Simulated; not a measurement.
Consider Ir.

Input

```
crystal:
  lattice:
    - [0.0, 1.9156, 1.9156]
    - [1.9156, 0.0, 1.9156]
    - [1.9156, 1.9156, 0.0]
  atoms:
    - { symbol: Ir, position: [0.0, 0.0, 0.0] }
basis:
  ecutwfc: 420
kpoints:
  mp_grid: { grid: [18, 18, 18] }
hamiltonian:
  xc: pbesol
scf:
  occupations: { method: gaussian, width: 0.1 }
output:
  forces: true
  stress: true
  eigenvalues: true
  write_density: true
  write_potential: true
  elf: true
  volumetric_format: npy
relax:
  adjacent_minimum: "off"
  f_tol: 0.005
  max_steps: 80
  cell: { stress_tol: 0.05 }
```

Launched as:

```sh
dft run input.yaml --threads 4 --pin off --max-ram 11264MiB --backend cpu --events-out ev --progress --plain --runs-dir out
```

Below, planes, directions and counts refer to the conventional cell (a = 3.83 Å, b = 3.83 Å, c = 3.83 Å, α = 90.00°, β = 90.00°, γ = 90.00°).

Space group Fm-3m; computed without spin polarisation.

Computed with an electronic-structure code, DFT PBEsol, scalar-relativistic, plane waves, PAW.

What can the converged valence pseudo-density and electron localisation function tell about the bonding?

Answer. Ir–Ir (2.71 Å): the density is about 0.46 e/Å³ at the midpoint; the ELF is about 0.35 at the midpoint.

Does the calculation give a band gap?

Answer. It has no gap at the Fermi level in this calculation.

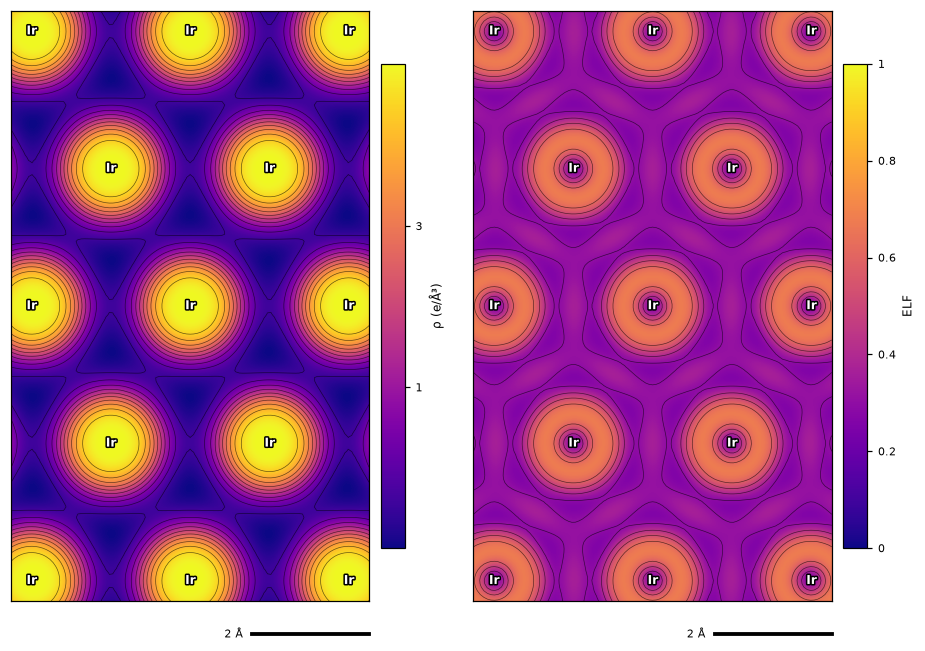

Computed valence pseudo-density and electron localisation function on the (111) plane of the conventional cell, in this order. 

Core electrons are frozen (PAW), and the valence fields are smoothed inside the atomic spheres.
